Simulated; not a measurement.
## Geometry relaxation, with input and output: AlCr₂

AlCr₂ (3 atoms in the cell), computed with DFT, PBE, plane waves, PAW, no spin polarisation.

The structure derives from a Materials Project entry. Figures and captions count atoms from 1; the log counts them from 0 in places.

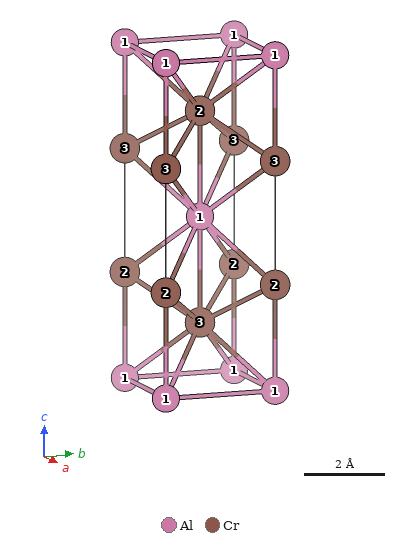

The starting structure (ball-and-stick view of the cell 2 times as large as that of the calculation, set on its symmetry axes, seen slightly off an axis; atoms are numbered from 1 in the order of the input).

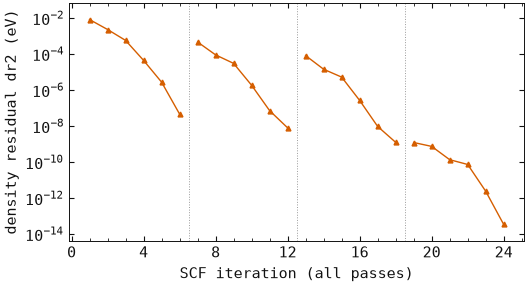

Convergence of the self-consistent field: density residual dr2 against the SCF iteration. The dotted lines part the SCF passes of the relaxation: geometry steps, rejected trials and re-solves on a re-selected basis. The passes take 6, 6, 6 and 6 iterations.

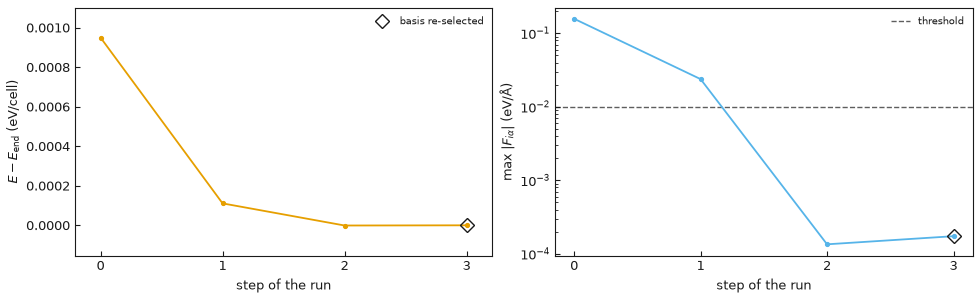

Progress of the relaxation, step by step (the first geometry is step 0 here and step 1 in the log). The largest moves relative to the cell, 0.006 Å, are those of Cr2 and Cr3. Al stays in place. Distances before and after: Cr2–Cr3 2.353 → 2.359 Å. The space group stays I4/mmm (No. 139). After 2 geometry steps the energy has fallen by 1.0 meV per cell of the calculation. The largest force component goes from 0.16 to 0.00017 eV/Å. The pressure goes from 6.26 to 6.00 GPa. A last SCF at the same geometry on a re-selected plane-wave basis shifts the energy by +0.0 meV per cell of the calculation. (Atoms are counted from 1 in the order of the input.)

The input and output of the run follow.

The input
```yaml
crystal:
  lattice:
    - [-1.4626948284, 1.4626948284, 4.281618208]
    - [1.4626948284, -1.4626948284, 4.281618208]
    - [1.4626948284, 1.4626948284, -4.281618208]
  atoms:
    - { symbol: Al, position: [0.0, 0.0, 0.0] }
    - { symbol: Cr, position: [0.3154958517, 0.3154958517, 0.0] }
    - { symbol: Cr, position: [0.6845041483, 0.6845041483, 0.0] }
basis:
  ecutwfc: 420
kpoints:
  mp_grid: { grid: [20, 20, 20], shift: [0.5, 0.5, 0.5] }
hamiltonian:
  xc: pbe
scf:
  occupations: { method: gaussian, width: 0.1 }
  n_extra_bands: 2
output:
  forces: true
  eigenvalues: true
  stress: true
relax:
  adjacent_minimum: "off"
  f_tol: 0.01
  max_steps: 30
  cell: { stress_tol: 0.1, fix: [volume] }
```

Run as:
```bash
dft run input.yaml --threads 1 --pin off --max-ram 2560MiB --backend cpu --events-out ev --progress --plain --runs-dir out
```

Output
```
basis.fft_grid_basis auto: the FFT boxes are laid along the combinations [[1, 0, 1], [0, 1, 1], [0, 0, 1]] of the cell's own vectors, 2.925, 2.925 and 4.755 Å long. The dense box has 20×20×32 points. Along the cell's own vectors, as sized, it would have 32×32×32, 2.56 times as many. Of the 16 symmetry operations that the crystal satisfies within crystal.symmetry.tolerance (time reversal apart; of a slab, those that keep its plane) the dense box along the cell's own vectors carries 16, and the one as laid loses 12 of those. basis.fft_grid_basis: typed keeps the cell's own vectors: state it where this run's energies or levels are differenced outside the engine with another run's, or held beside a run that keeps those vectors.
scf.n_extra_bands = 2 over 16 filled bands (N_el = 31.0): the run solves 18 bands
Engine: dft, aarch64-unknown-linux-gnu
Pseudopotentials: kind: paw
Pseudopotential: Al, paw, valence charge 3, recommended cutoff 420 eV (normal), Al.paw
Pseudopotential: Cr, paw, valence charge 14, recommended cutoff 420 eV (normal), Cr.paw
Functional definition: PBE
  parameter kappa = 0.804
  parameter beta = 0.06672455060314922
  exchange = pbe_x(kappa = kappa, mu = beta*pi^2/3)
  correlation = pbe_c(beta = beta)
Crystal: 3 atoms, lattice volume = 36.642 Å³
Basis set: ecut = 420 eV, 699 PW (Γ), FFT grids on a1+a3, a2+a3, a3, exchange–correlation on 40×40×64 points (8 copies of the dense FFT grid, shifted against one another)
Bands: 18, of which v1, the nominal top of the filled ones, is band 16 counted from 1 (15 counted from 0)
Symmetry: 16 space group operations
Space group: I4/mmm (ITA 139), of the structure as read, at distance tolerance 3.3e-5 Å
k-points: 635 of 8000
Non-local potential: Al, projectors of the file, l = 0: 2, l = 1: 2, l = 2: 1
Non-local potential: Cr, projectors of the file, l = 0: 3, l = 1: 2, l = 2: 3, l = 3: 1
PAW form: soft (Blöchl's): semilocal exchange-correlation on the pseudo side does not see the compensation charge
PAW one-centre angular grid: Al, 110 points (default); XC on 64 Gauss nodes
PAW one-centre angular grid: Cr, 590 points (default); XC on 64 Gauss nodes
Initial density: superposition of atomic densities (neutral atoms: chi_scale 0, normalization atom), corrected by the library's trained network
Initial wavefunctions: pseudopotential atomic-orbital guess
Functional: x = pbe(κ = 0.804, μ = 0.2195149727645171), c = pbe(β = 0.06672455060314922)
SCF iter   1: F=—  HF=-7293.332400 eV  |F-HF|=—  |Δ(HF+E_count)|=         —  Δρ=6.49e-3  dr2=8.33e-3  ethr=1.77e-3  ⟨swp⟩=3.7  Hψ=43623  notcnv=0
preconditioner: auto → Kerker (q_TF=auto, 2.653 Å⁻¹)  [metal: Δε(μ)=0.001 eV  Ē_g=3.712 eV  σ=0.100 eV  W_gap=0.01  n_scr=10 (ndim 8)  ℏωp=23.8 eV  f_vac=0.000  D(μ)=2.84/eV (n_scr^D=32)]
SCF iter   2: F=—  HF=-7293.332201 eV  |F-HF|=—  |Δ(HF+E_count)|=   2.00e-4  Δρ=3.25e-3  dr2=2.34e-3  ethr=2.69e-5  ⟨swp⟩=2.4  Hψ=20176  notcnv=0
SCF iter   3: F=—  HF=-7293.332248 eV  |F-HF|=—  |Δ(HF+E_count)|=   4.76e-5  Δρ=1.39e-3  dr2=5.80e-4  ethr=7.54e-6  ⟨swp⟩=2.3  Hψ=15487  notcnv=0
SCF iter   4: F=—  HF=-7293.332143 eV  |F-HF|=—  |Δ(HF+E_count)|=   1.05e-4  Δρ=3.02e-4  dr2=4.51e-5  ethr=1.87e-6  ⟨swp⟩=2.0  Hψ=15593  notcnv=0
SCF iter   5: F=—  HF=-7293.332209 eV  |F-HF|=—  |Δ(HF+E_count)|=   6.58e-5  Δρ=8.97e-5  dr2=2.79e-6  ethr=1.45e-7  ⟨swp⟩=2.0  Hψ=15730  notcnv=0
SCF iter   6: F=-7293.332209 eV  HF=-7293.332209 eV  |F-HF|=3.79e-9  |Δ(HF+E_count)|=   4.34e-7  Δρ=1.37e-5  dr2=4.69e-8  ethr=3.23e-10  ⟨swp⟩=2.5  Hψ=41112  notcnv=0
the search or the solves at the SCF's close seem to have found levels that the self-consistency loop had missed (the run counts 1). By its estimate they hold under 1e-12 electrons; where the run keeps them, the occupations were computed again with them
SCF 1 converged in 6 iterations: F = -7293.332209 eV  dr2 = 4.69e-8
  greatest PAW one-centre occupation: 1.000 electrons in one spin orbital (limit 2), on the Cr atom at site 2 (counted from 0), in its partial waves of l = 0
relax step   1: F+E_penalty+E_count = -7293.33220860 eV  Δ(F+E_penalty+E_count) = +0.000e0 eV  max|allowed force component| = 1.573e-1 eV/Å  Δτ_max = 0.0000 Å  P = +6.260 GPa  Ω = 36.642 Å³  fix = [volume]  reactions: volume +6.260 GPa  (6 SCF iters, dr2 threshold 1.00e-7 eV, accepted)
Initial density: handed on by an earlier stage of this run
Initial wavefunctions: those handed on with the density
iter 1 solved again at ethr=1.52e-6 eV; its pass at ethr=3.10e-3 eV (dr2=4.72e-4 eV) is discarded
SCF iter   1: F=—  HF=-7293.333086 eV  |F-HF|=—  |Δ(HF+E_count)|=         —  Δρ=1.17e-3  dr2=4.72e-4  ethr=1.52e-6  ⟨swp⟩=1.0  Hψ=59698  notcnv=0
preconditioner: auto → Kerker (q_TF=auto, 2.653 Å⁻¹)  [metal: Δε(μ)=0.000 eV  Ē_g=3.721 eV  σ=0.100 eV  W_gap=0.00  n_scr=10 (ndim 8)  ℏωp=23.8 eV  f_vac=0.000  D(μ)=2.88/eV (n_scr^D=32)]
SCF iter   2: F=—  HF=-7293.333004 eV  |F-HF|=—  |Δ(HF+E_count)|=   8.18e-5  Δρ=5.22e-4  dr2=9.12e-5  ethr=1.52e-6  ⟨swp⟩=2.1  Hψ=15765  notcnv=0
SCF iter   3: F=—  HF=-7293.333054 eV  |F-HF|=—  |Δ(HF+E_count)|=   4.99e-5  Δρ=2.27e-4  dr2=3.07e-5  ethr=2.94e-7  ⟨swp⟩=2.0  Hψ=20060  notcnv=0
SCF iter   4: F=—  HF=-7293.333048 eV  |F-HF|=—  |Δ(HF+E_count)|=   6.06e-6  Δρ=6.72e-5  dr2=1.87e-6  ethr=9.91e-8  ⟨swp⟩=2.0  Hψ=15808  notcnv=0
iter 5 did not close the SCF: its close was put off for the readings that it lacked (scf_convergence_deferred on its scf_iter line)
SCF iter   5: F=-7293.333048 eV  HF=-7293.333048 eV  |F-HF|=3.95e-8  |Δ(HF+E_count)|=   5.55e-7  Δρ=1.51e-5  dr2=7.28e-8  ethr=6.03e-9  ⟨swp⟩=2.0  Hψ=16108  notcnv=0
SCF iter   6: F=-7293.333048 eV  HF=-7293.333048 eV  |F-HF|=5.42e-9  |Δ(HF+E_count)|=   1.58e-8  Δρ=5.16e-6  dr2=8.09e-9  ethr=2.35e-10  ⟨swp⟩=2.0  Hψ=36085  notcnv=0
SCF 2 converged in 6 iterations: F = -7293.333048 eV  dr2 = 8.09e-9
relax step   2: F+E_penalty+E_count = -7293.33304774 eV  Δ(F+E_penalty+E_count) = -8.391e-4 eV  max|allowed force component| = 2.378e-2 eV/Å  Δτ_max = 0.0045 Å  P = +6.058 GPa  Ω = 36.642 Å³  energy of the carried Pulay correction = +5.744e-17 eV  fix = [volume]  reactions: volume +6.058 GPa  (6 SCF iters, dr2 threshold 3.00e-7 eV, accepted)
iter 1 solved again at ethr=2.61e-7 eV; its pass at ethr=3.10e-3 eV (dr2=8.10e-5 eV) is discarded
SCF iter   1: F=—  HF=-7293.333105 eV  |F-HF|=—  |Δ(HF+E_count)|=         —  Δρ=4.65e-4  dr2=8.31e-5  ethr=2.61e-7  ⟨swp⟩=2.0  Hψ=65187  notcnv=0
preconditioner: auto → Kerker (q_TF=auto, 2.653 Å⁻¹)  [metal: Δε(μ)=0.002 eV  Ē_g=3.716 eV  σ=0.100 eV  W_gap=0.01  n_scr=10 (ndim 8)  ℏωp=23.8 eV  f_vac=0.000  D(μ)=2.90/eV (n_scr^D=32)]
SCF iter   2: F=—  HF=-7293.333163 eV  |F-HF|=—  |Δ(HF+E_count)|=   5.88e-5  Δρ=1.98e-4  dr2=1.45e-5  ethr=2.61e-7  ⟨swp⟩=2.0  Hψ=15365  notcnv=0
SCF iter   3: F=—  HF=-7293.333161 eV  |F-HF|=—  |Δ(HF+E_count)|=   2.70e-6  Δρ=9.21e-5  dr2=5.32e-6  ethr=4.68e-8  ⟨swp⟩=2.4  Hψ=19976  notcnv=0
SCF iter   4: F=—  HF=-7293.333160 eV  |F-HF|=—  |Δ(HF+E_count)|=   9.89e-7  Δρ=2.65e-5  dr2=2.70e-7  ethr=1.72e-8  ⟨swp⟩=2.0  Hψ=15858  notcnv=0
iter 5 did not close the SCF: its close was put off for the readings that it lacked (scf_convergence_deferred on its scf_iter line)
SCF iter   5: F=-7293.333160 eV  HF=-7293.333160 eV  |F-HF|=5.21e-9  |Δ(HF+E_count)|=   7.50e-8  Δρ=5.80e-6  dr2=9.69e-9  ethr=8.72e-10  ⟨swp⟩=2.0  Hψ=16154  notcnv=0
SCF iter   6: F=-7293.333160 eV  HF=-7293.333160 eV  |F-HF|=7.55e-10  |Δ(HF+E_count)|=   2.49e-9  Δρ=2.03e-6  dr2=1.27e-9  ethr=3.13e-11  ⟨swp⟩=1.8  Hψ=31184  notcnv=0
SCF 3 converged in 6 iterations: F = -7293.333160 eV  dr2 = 1.27e-9
relax step   3: F+E_penalty+E_count = -7293.33315959 eV  Δ(F+E_penalty+E_count) = -1.119e-4 eV  max|allowed force component| = 1.353e-4 eV/Å  Δτ_max = 0.0013 Å  P = +5.997 GPa  Ω = 36.642 Å³  fix = [volume]  reactions: volume +5.997 GPa  (6 SCF iters, dr2 threshold 2.03e-7 eV, accepted)
Initial wavefunctions: pseudopotential atomic-orbital guess (no wavefunctions were taken with the density)
iter 1 solved again at ethr=1.18e-8 eV; its pass at ethr=3.10e-3 eV (dr2=3.67e-6 eV) is discarded
SCF iter   1: F=—  HF=-7293.333088 eV  |F-HF|=—  |Δ(HF+E_count)|=         —  Δρ=3.19e-6  dr2=1.24e-9  ethr=1.18e-8  ⟨swp⟩=3.0  Hψ=77236  notcnv=0
preconditioner: auto → Kerker (q_TF=auto, 2.653 Å⁻¹)  [metal: Δε(μ)=0.002 eV  Ē_g=3.714 eV  σ=0.100 eV  W_gap=0.01  n_scr=10 (ndim 8)  ℏωp=23.8 eV  f_vac=0.000  D(μ)=2.90/eV (n_scr^D=32)]
SCF iter   2: F=—  HF=-7293.333159 eV  |F-HF|=—  |Δ(HF+E_count)|=   7.17e-5  Δρ=1.81e-6  dr2=7.56e-10  ethr=3.99e-12  ⟨swp⟩=2.3  Hψ=21701  notcnv=0
SCF iter   3: F=—  HF=-7293.333159 eV  |F-HF|=—  |Δ(HF+E_count)|=  2.19e-10  Δρ=8.36e-7  dr2=1.38e-10  ethr=2.44e-12  ⟨swp⟩=2.0  Hψ=15416  notcnv=0
iter 4 did not close the SCF: its close was put off for the readings that it lacked (scf_convergence_deferred on its scf_iter line)
SCF iter   4: F=-7293.333159 eV  HF=-7293.333159 eV  |F-HF|=4.91e-11  |Δ(HF+E_count)|=  6.46e-11  Δρ=4.30e-7  dr2=7.49e-11  ethr=1.00e-12  ⟨swp⟩=2.0  Hψ=16176  notcnv=0
iter 5 did not close the SCF: its close was put off for the readings that it lacked (scf_convergence_deferred on its scf_iter line)
SCF iter   5: F=-7293.333159 eV  HF=-7293.333159 eV  |F-HF|=3.64e-12  |Δ(HF+E_count)|=  1.46e-11  Δρ=1.00e-7  dr2=2.45e-12  ethr=1.00e-12  ⟨swp⟩=1.5  Hψ=12382  notcnv=0
SCF iter   6: F=-7293.333159 eV  HF=-7293.333159 eV  |F-HF|=1.82e-12  |Δ(HF+E_count)|=  3.64e-12  Δρ=1.05e-8  dr2=3.49e-14  ethr=1.00e-12  ⟨swp⟩=2.0  Hψ=29901  notcnv=0
SCF 4 converged in 6 iterations: F = -7293.333159 eV  dr2 = 3.49e-14
relax step   4: F+E_penalty+E_count = -7293.33315946 eV  Δ(F+E_penalty+E_count) = +1.266e-7 eV  max|allowed force component| = 1.745e-4 eV/Å  Δτ_max = 0.0000 Å  P = +5.996 GPa  Ω = 36.642 Å³  fix = [volume]  reactions: volume +5.996 GPa  stress off target by 6.12e-2 GPa on what of the cell is left free  SCF on the basis re-selected at this cell (its energy is not comparable with the rows above)  (6 SCF iters)
basis re-selected at this cell: Δ(F+E_penalty+E_count) = +1.266e-7 eV, ΔP = -0.001 GPa vs the last step (what re-selecting the basis moved, of the pressure what is left beyond the Pulay correction that the steps carried, after the strain that the cell walked since its last selection, with what the two solves' SCF thresholds leave and, on support functions, any second-order correction that the steps lacked; it is no measure of the basis error at this ecutwfc). This SCF's stress stands 6.12e-2 GPa from its target on what of the cell is left free (relax.cell.stress_tol is 1.00e-1 GPa) and its largest allowed force component is 1.74e-4 eV/Å (relax.f_tol is 1.00e-2 eV/Å): within both
SCF converged after 6 iterations
Free energy (F): -7293.333159 eV
Harris-Foulkes:  -7293.333159 eV  (|F-HF|=1.82e-12)
Internal energy: -7293.318671 eV  (E = F + TS)
E sigma→0 (E₀):  -7293.325915 eV
Entropy (-TS):   -0.014488 eV (-4.829 meV/atom)
Fermi energy:    15.620597 eV
--- Per-component energies (eV) ---
  E_band       = -353.046145
  E_kinetic    = 715.718098
  E_local      = -3384.884636  (includes V_loc(G=0)·N_el)
  E_nonlocal   = 169.931077
  E_hartree    = 1510.623344
  E_xc         = -321.627291
  E_vxc        = -388.689288  (∫ρ·V_xc dr)
  E_paw        = -2859.679170  (= ΣΔE_a)
  E_vpaw       = -486.368801  (= ΣTr[D̂ρ^β])
  E_aug_tail   = 0.000705  (compensation charges beyond the density's cutoff)
  E_ewald      = -3123.400799
  E_smearing   = -0.014488  (= −TS)
  E_closure    = 0.000000  (closes the sum)
  Σ components = -7293.333159   (vs F -7293.333159, Δ=0.00e0)
--- Forces (eV/Å), atoms counted from 1 ---
  atom   1  Al    -0.00000000     0.00000000     0.00000000
  atom   2  Cr     0.00000000     0.00000000    -0.00017445
  atom   3  Cr     0.00000000     0.00000000     0.00017445
  max |Σ_I F_I| component: 5.42e-20 eV/Å
--- Stress (GPa, compression-positive) ---
        6.026874       0.000000       0.000000
        0.000000       6.026874       0.000000
        0.000000       0.000000       5.935048
  P = ⅓ Tr σ = 5.9963 GPa (59.963 kbar)
--- Band table (eV; the first three rows and the last of 635) ---
  k-point 0: bands = ["-55.8154", "-55.5319", "-27.2872", "-27.2804", "-27.2005", "-26.9062", "-26.7252", "-26.7150", "6.1149", "11.6420", "12.3233", "13.4010", "14.7767", "15.3119", "15.5659", "15.5833", "15.9545", "16.3134"]
  k-point 1: bands = ["-55.8036", "-55.5405", "-27.3034", "-27.2749", "-27.2177", "-26.8786", "-26.7547", "-26.7155", "6.3884", "11.7577", "12.4601", "13.4123", "14.5182", "14.7918", "15.4825", "15.5612", "16.2538", "16.7219"]
  k-point 2: bands = ["-55.7852", "-55.5539", "-27.3286", "-27.2616", "-27.2461", "-26.8406", "-26.7986", "-26.7162", "6.8315", "11.9564", "12.6823", "13.3822", "14.2839", "14.3615", "15.2642", "15.5332", "16.4707", "17.0422"]
  k-point 634: bands = ["-55.8151", "-55.5327", "-27.2905", "-27.2802", "-27.1663", "-26.9446", "-26.7157", "-26.7139", "7.4634", "9.2511", "12.0808", "13.0209", "14.9240", "15.2332", "15.2521", "16.1296", "16.5446", "16.5620"]
--- Relaxed structure (3 steps of the walk, 3 accepted, 1 SCFs on fresh bases) ---
  F+E_penalty+E_count = -7293.33315946 eV   max|allowed force component| = 1.745e-4 eV/Å   (the final SCF, on the basis selected at the relaxed cell)
  cell:  # Å, volume = 36.6417 Å³
    - [-1.4640287380647135, 1.4640287380647135, 4.273819604166233]
    - [1.4640287380647135, -1.4640287380647135, 4.273819604166233]
    - [1.4640287380647135, 1.4640287380647135, -4.273819604166233]
  atoms:
    - { symbol: Al, position: [2.5322252471267148e-20, 2.5322252471267148e-20, 9.188395612981635e-37] }
    - { symbol: Cr, position: [0.31616840367785537, 0.31616840367785537, -5.901956710191896e-37] }
    - { symbol: Cr, position: [0.6838315963221445, 0.6838315963221445, -5.770515582244633e-37] }
```

Trajectory as extended XYZ (Å, eV, eV/Å), 4 frames, from step=1 to step=4
```
3
Lattice="-1.4627 1.4627 4.2816 1.4627 -1.4627 4.2816 1.4627 1.4627 -4.2816" Properties=species:S:1:pos:R:3:forces:R:3 step=1 energy=-7293.33221 pressure_GPa=6.26
Al    0.0000    0.0000    0.0000    0.0000   0.0000   0.0000
Cr    0.0000    0.0000    2.7017    0.0000   0.0000   0.1573
Cr    0.0000    0.0000    5.8616    0.0000   0.0000  -0.1573
3
Lattice="-1.4630 1.4630 4.2798 1.4630 -1.4630 4.2798 1.4630 1.4630 -4.2798" Properties=species:S:1:pos:R:3:forces:R:3 step=2 energy=-7293.33305 pressure_GPa=6.06
Al    0.0000    0.0000    0.0000    0.0000   0.0000   0.0000
Cr    0.0000    0.0000    2.7050    0.0000   0.0000   0.0238
Cr    0.0000    0.0000    5.8546    0.0000   0.0000  -0.0238
3
Lattice="-1.4640 1.4640 4.2738 1.4640 -1.4640 4.2738 1.4640 1.4640 -4.2738" Properties=species:S:1:pos:R:3:forces:R:3 step=3 energy=-7293.33316 pressure_GPa=6.00
Al    0.0000    0.0000    0.0000    0.0000   0.0000   0.0000
Cr    0.0000    0.0000    2.7025    0.0000   0.0000  -0.0001
Cr    0.0000    0.0000    5.8451    0.0000   0.0000   0.0001
3
Lattice="-1.4640 1.4640 4.2738 1.4640 -1.4640 4.2738 1.4640 1.4640 -4.2738" Properties=species:S:1:pos:R:3:forces:R:3 step=4 energy=-7293.33316 pressure_GPa=6.00
Al    0.0000    0.0000    0.0000    0.0000   0.0000   0.0000
Cr    0.0000    0.0000    2.7025    0.0000   0.0000  -0.0002
Cr    0.0000    0.0000    5.8451    0.0000   0.0000   0.0002
```

Summary

```json
{"quantity": "outcome", "value": "converged"}
{"quantity": "space group (tolerance 0.01 Å)", "value": "I4/mmm (139)"}
{"quantity": "electrons treated", "value": "31"}
{"quantity": "free energy", "value": "−7293.3332 eV"}
{"quantity": "Fermi energy", "value": "15.621 eV"}
{"quantity": "gap on the k-point mesh", "value": "none (metallic)"}
{"quantity": "pressure", "value": "6.00 GPa"}
{"quantity": "final volume", "value": "36.64 Å³"}
{"quantity": "largest force (length of the vector) at the end", "value": "under 0.001 eV/Å"}
{"quantity": "final cell", "value": "a = 4.749 Å, b = 4.749 Å, c = 4.749 Å, α = 144.09°, β = 144.09°, γ = 51.70°"}
{"quantity": "hardware", "value": "1 thread of Arm Neoverse V2, 24 GiB of memory available, shared host"}
{"quantity": "wall time", "value": "74 s"}
{"quantity": "peak memory", "value": "0.65 GiB"}
```

Notes

Settings chosen away from the usual ones: scf.n_extra_bands set to 2; kpoints.mp_grid.shift set to [0.5, 0.5, 0.5]. The run has no spin polarisation, so a magnetic state may lie lower. The cell is under a pressure of 6.0 GPa at this level, so it is not at its equilibrium volume.
